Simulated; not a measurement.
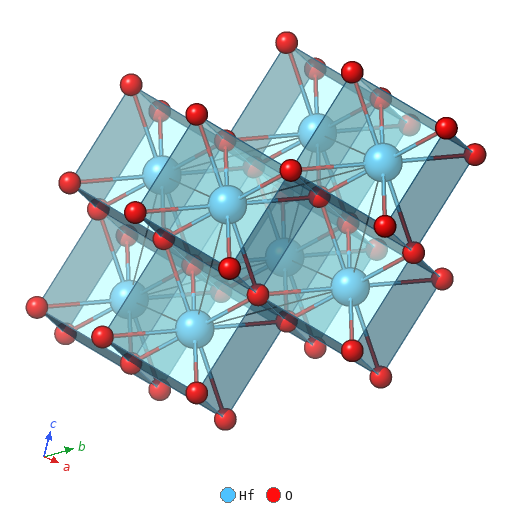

System: HfO₂, space group Fm-3m (No. 225). The picture shows the cell.

Structure:
```xyz
3
Lattice="0.0000 2.5575 2.5575 2.5575 0.0000 2.5575 2.5575 2.5575 0.0000" Properties=species:S:1:pos:R:3 pbc="T T T"
Hf    0.0000    0.0000    0.0000
O     1.2788    1.2788    1.2788
O     3.8363    3.8363    3.8363
```

How it was computed, with an electronic-structure code: all atoms of one element of a crystal moved along a line, all else fixed, by plane-wave density functional theory with PAW datasets, free energies less that of the undisturbed cell; scalar-relativistic. Level: r2SCAN, no spin polarisation.

wave cutoff 500 eV; k mesh 8×8×8; occupations Gaussian; smearing width 0.05 eV; k shift (0, 0, 0) (mesh steps); start as given; moved element Hf; direction (1, 0, 0) (Cartesian unit vector).

The points at displacement −0.15, −0.05, 0.1 and 0.2 follow from computed ones by symmetry.

Predict the energy change and force along the direction (sum over moved atoms) against displacement. The displacement takes the values −0.200, −0.150, −0.100, −0.050, 0.000, 0.025, 0.050, 0.075, 0.100, 0.125, 0.150, 0.175, 0.200 Å.

The energy rises on both sides of the starting structure, which is therefore the lowest of these points. The energy change is 0.0977 eV/cell at displacement −0.200 Å and 0.0977 eV/cell at 0.200 Å; the lowest computed point is at displacement 0.000 Å (0.0000 eV/cell). The force along the direction (sum over moved atoms) falls from 1.12 eV/Å at displacement −0.200 Å to −1.12 eV/Å at 0.200 Å, and changes sign near 0.000 Å. The harmonic force constant k (E = k x²/2 near the start) is 4.1 eV/Å².

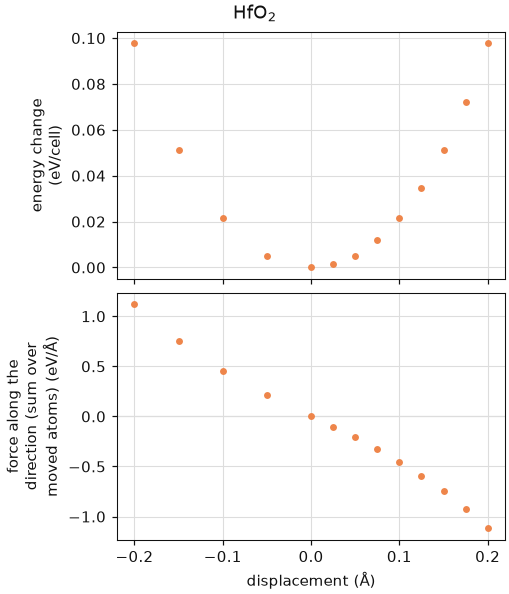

Limits of the calculation: reference crystal is not relaxed.

Timing: 9 of the runs behind this (r2SCAN single point; inputs of 3 atoms) took 4 to 24 s of wall time each (median 18 s), on one thread of Arm Neoverse V1 or Intel Xeon at 2.5 GHz (Skylake/Cascade Lake). Launch command: `dft run input.yaml --threads 1 --pin off --max-ram 2560MiB --backend cpu --events-out ev --progress --plain --runs-dir out`. The hosts were shared, so the times are rough. The program was a development build.
